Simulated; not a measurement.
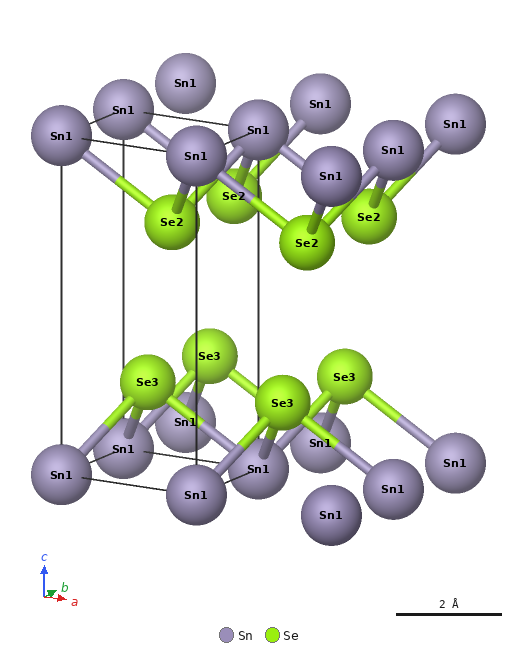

Reference structure: solid SnSe$_{2}$ (set up in P-3m1). The picture is a ball-and-stick view of the cell of the calculation, repeated 2 × 2 × 1 with one cell outlined, seen slightly off an axis.

All numbers below come from an electronic-structure code, DFT r2SCAN, scalar-relativistic, plane waves, PAW. (plane-wave cutoff 500 eV; k-point mesh 12 × 12 × 4; occupations gaussian; smearing width 0.02 eV; no spin polarisation)

Change: Strain along c alone, +6.0 %, is applied. The other axes are held and the atoms relaxed.

Input
```yaml
crystal:
  lattice:
    - [3.8405603077, 0.0, 0.0]
    - [-1.9202801539, 3.3260227912, 0.0]
    - [0.0, 0.0, 6.9161097711]
  atoms:
    - { symbol: Sn, position: [0.0, 0.0, 0.0] }
    - { symbol: Se, position: [0.6666666667, 0.3333333333, 0.7677994023] }
    - { symbol: Se, position: [0.3333333333, 0.6666666667, 0.2322005977] }
basis:
  ecutwfc: 500
kpoints:
  mp_grid: { grid: [12, 12, 4] }
hamiltonian:
  xc: r2scan
scf:
  occupations: { method: gaussian, width: 0.02 }
output:
  forces: true
  stress: true
  eigenvalues: true
relax:
  adjacent_minimum: "off"
  f_tol: 0.008
  max_steps: 40
```

Run as
```bash
dft run input.yaml --threads 1 --pin off --max-ram 2560MiB --backend cpu --events-out ev --progress --plain --runs-dir out
```

Predict the response.

The volume changes by +6.0 %, with a = b unchanged at 3.841 Å, c 6.525 → 6.916 Å (+6.0 %). The largest moves relative to the cell, 0.092 Å, are those of Se2 and Se3. Se2 goes along +c. Sn stays in place. The space group stays P-3m1 (No. 164). The energy rises by 2.8 meV per atom. Pressure: 0.0 GPa before, −0.3 GPa after. The principal stresses (compression positive) are −0.4 GPa along c and −0.2 GPa across it. The gap on the k-mesh stays at 1.04 eV.

The changed structure in the same view:

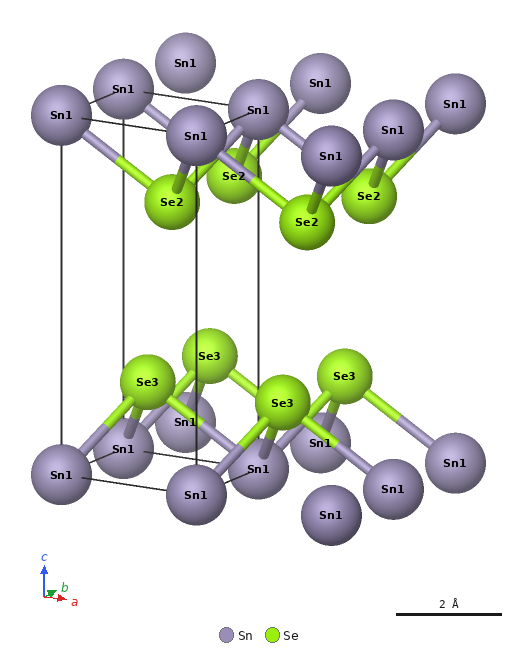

Limits of the set-up: without a dispersion correction the spacing of layers or molecules that only dispersion holds together is unreliable.

Wall times with 3 atoms in the input, where recorded: r2SCAN single point, 32 s; r2SCAN relaxation, 2.8 min. They ran on one thread of Intel Xeon at 2.5 GHz (Skylake/Cascade Lake). Each time covers all that its run computed. The hosts were shared, so the times are rough. The program was a development build.
